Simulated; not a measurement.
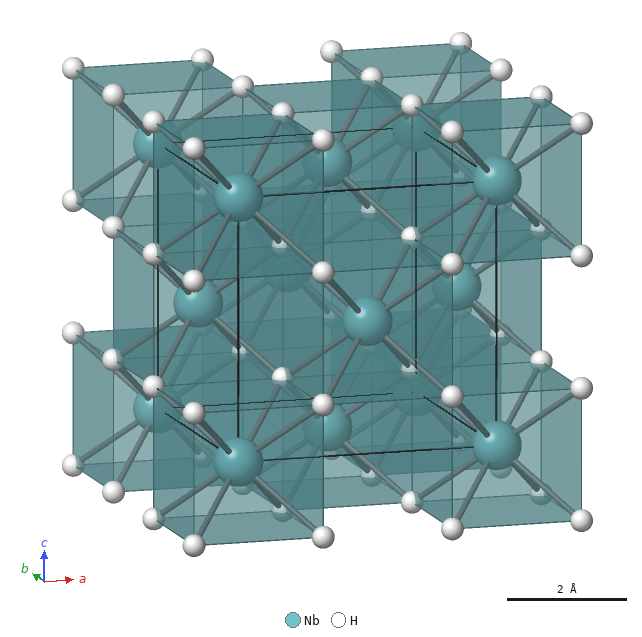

The figure gives a polyhedral picture of the atoms, viewed slightly off an axis. The edges of the conventional unit cell are marked. A few atoms beyond the faces are included.

NbH2, fluorite (CaF₂ type), space group Fm-3m (No. 225), a = 4.560 Å, b = 4.560 Å, c = 4.560 Å, α = 90.00°, β = 90.00°, γ = 90.00°. Its origin is a structure as deposited in the Crystallography Open Database. Earlier steps of the study may have refined or changed the cell and positions. A calculation with the program used it as input.

This one geometry was computed with an electronic-structure code (DFT, plane waves, PAW) at four levels of theory: r2SCAN, PBEsol, PBE and PBE with spin-orbit coupling.

**Which level gives the highest pressure at this volume, and what does that say about its equilibrium volume?**

Highest: PBE (0.0 GPa) and PBE with spin-orbit coupling (0.0 GPa), which points to the largest equilibrium volume. Lowest, with the smallest volume: PBEsol (-5.0 GPa). Levels within 0.5 GPa of each other can't be told apart.

**How does the band gap change with the level of theory?**

All levels give a metal.

**Collect the results in a table.**

| level | cutoff (eV) | k-mesh of the run's cell | gap (eV) | pressure (GPa) |
| --- | --- | --- | --- | --- |
| r2SCAN | 500 | 16×16×16 | metal | -1.6 |
| PBEsol | 420 | 16×16×16 | metal | -5.0 |
| PBE | 420 | 16×16×16 | metal | 0.0 |
| PBE with spin-orbit coupling | 420 | 16×16×16 | metal | 0.0 |

Gaps are taken on the k-mesh, the band path or extra points of each run.

Wall-clock times with 3 atoms in the input: PBE single point with spin-orbit coupling, 17 s; PBE single point, 25 s; PBEsol single point, 26 s; r2SCAN single point, 34 s. They ran on one thread of AMD EPYC 7R43 (Zen 3). Launch command: `dft run input.yaml --threads 1 --pin off --max-ram 2560MiB --backend cpu --events-out ev --progress --plain --runs-dir out`. This isn't a like-for-like benchmark. The hosts were shared, and the program was a development build.
